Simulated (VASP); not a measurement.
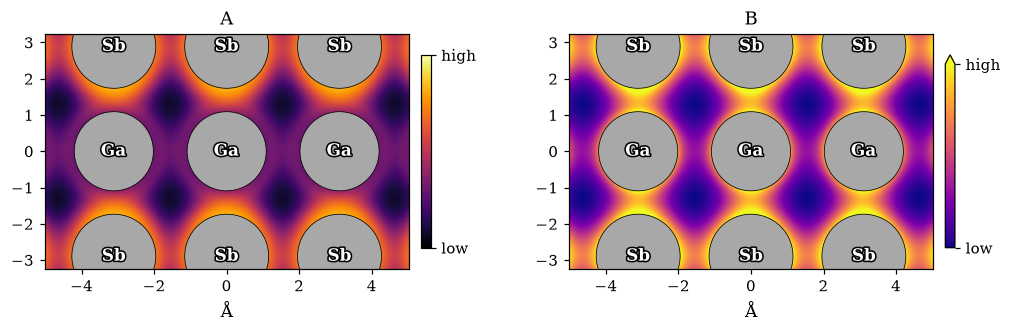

GaSb: 2 fields on the (010) plane of the conventional cell, with unlabelled colour scales. Grey discs cover the atomic cores.

Space group Immm; a cell that goes back to a database of computed crystals (as listed there, or changed since), not necessarily the ambient phase.

Theory: Kohn-Sham DFT of a periodic cell, PBE, VASP PAW PBE potentials, recommended in VASP.

```
Ga Sb
1.0
     3.11180    0.00000    0.00000
     0.00000    5.35001    0.00000
     0.00000    0.00000    5.78663
Ga Sb
2 2
Cartesian
  0.0000 0.0000 0.0000
  1.5559 2.6750 2.8933
  0.0000 0.0000 2.8933
  1.5559 2.6750 0.0000
```

**The panels show electron localisation function and valence pseudo-density in some order. Assign them.**

Panel A: electron localisation function. Panel B: valence pseudo-density. From the grid: Ga–Sb (2.89 Å): ρ at the midpoint is about 0.27 e/Å³; the ELF is about 0.70 at the midpoint. Sb–Sb (3.11 Å): ρ is about 0.23 e/Å³ halfway; the ELF is about 0.55 at the midpoint.

Time and hardware: the PBE single point behind this (2 atoms in its input) took 24 s of wall time on one MPI rank of Intel Xeon Platinum 8488C (Sapphire Rapids). Launch command: `mpirun -np 1 vasp_std > vasp.out`. The host was shared, so the time is rough.
